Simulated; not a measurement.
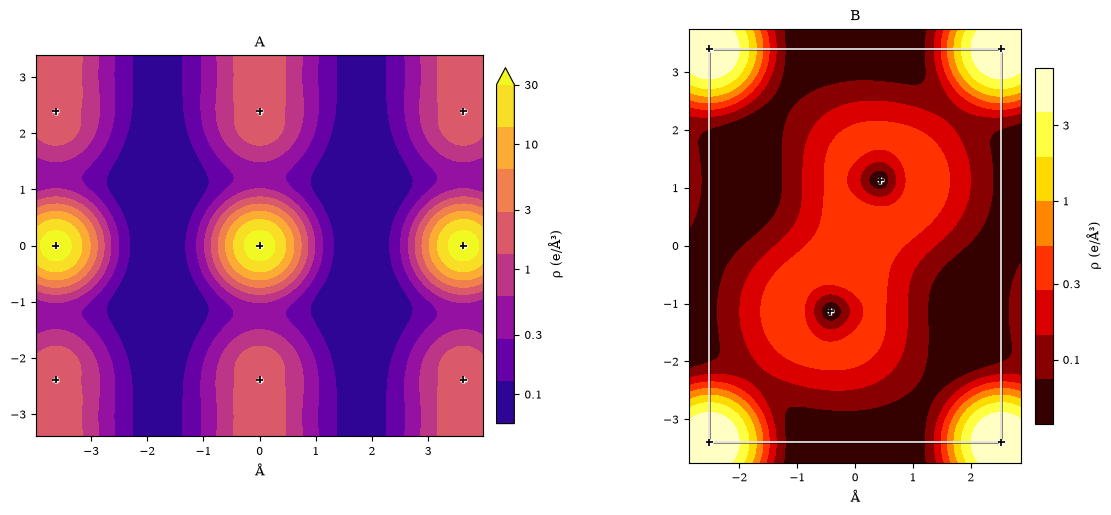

The valence charge density (pseudo) of 2 systems, each on a plane through atoms (crosses mark nuclei in the plane).

Computed with DFT PBE, scalar-relativistic, plane waves, PAW.

System 1: CaSi$_{2}$, the (110) plane of the conventional cell. Space group P-3m1; started from the CaSi2 prototype; changed on purpose from its base cell (volume × 1.040); computed pressure about −2 GPa in this cell.

System 2: LuC$_{2}$, the (010) plane of the conventional cell. Space group I4/mmm; started from the CaC2 prototype, which need not be the ambient phase; changed on purpose from its base cell (volume × 1.040); computed pressure about −4 GPa in this cell; computed without spin polarisation.

```
Lu C
1.0
     3.62777    0.00000    0.00000
     0.00000    3.62777    0.00000
     0.00000    0.00000    6.08830
Lu C
2 4
Direct
  0.00000 0.00000 0.00000
  0.50000 0.50000 0.50000
  0.00000 0.00000 0.39258
  0.50000 0.50000 0.89258
  0.00000 0.00000 0.60742
  0.50000 0.50000 0.10742
```

Which map belongs to which system?

Answer. Panel A is system 2, LuC$_{2}$: the plane holds Lu and C. Lu–C (2.39 Å): the density is about 0.4 e/Å³ at the midpoint. Panel B is system 1, CaSi$_{2}$: the plane holds Ca and Si. Si–Si (2.42 Å): ρ is about 0.48 e/Å³ halfway.

Time and hardware: of two timed runs behind this (PBE fixed-volume relaxation; inputs of 3 atoms), the shorter took 5.8 s of wall time and the longer 34 s, on 2 to 4 threads of Arm Neoverse V2. Launch command of the longer: `dft run input.yaml --threads 2 --pin off --max-ram 2662MiB --backend cpu --events-out ev --progress --plain --runs-dir out`. The hosts were shared with other jobs. The program was a development build.
